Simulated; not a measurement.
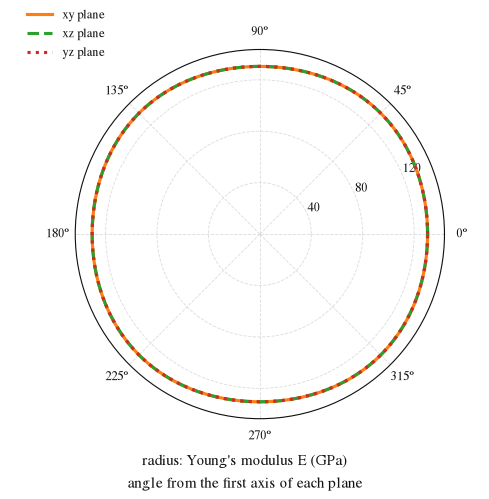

**Figure.** Young's modulus as a function of direction in the xy, xz and yz planes for MgS, space group Fm-3m (No. 225).

Over all directions E runs from 130 to 134 GPa, a ratio of 1.03, so the solid is nearly isotropic. E is 130 GPa along x, y and z alike, and 134 GPa along the body diagonal x + y + z. The Hill averages are K = 79 GPa and G = 54 GPa; K/G = 1.45.

Method: all-electron LAPW DFT, no spin polarisation; elastic constants in Voigt order on the axes of the given cell. Level: PBE.

k mesh 7×7×7; occupations Fermi–Dirac; smearing width 0.05 eV; potentials all electron LAPW, scalar relativistic; wave cutoff 179.3 eV; density cutoff 717.1 eV; program settings basis error eV/atom 0.002.

Structure:
```yaml
crystal:
  lattice:
    - [0.00000, 2.60165, 2.60165]
    - [2.60165, 0.00000, 2.60165]
    - [2.60165, 2.60165, 0.00000]
  atoms:
    - { symbol: S, position: [0.50000, 0.50000, 0.50000] }
    - { symbol: Mg, position: [0.00000, 0.00000, 0.00000] }
```

The PBE elastic-constant run behind this (2 atoms in its input) took 18 s on one thread of Arm Neoverse V1, with a peak memory of 0.27 GiB. The host was shared, so the time is rough. The program was a development build.
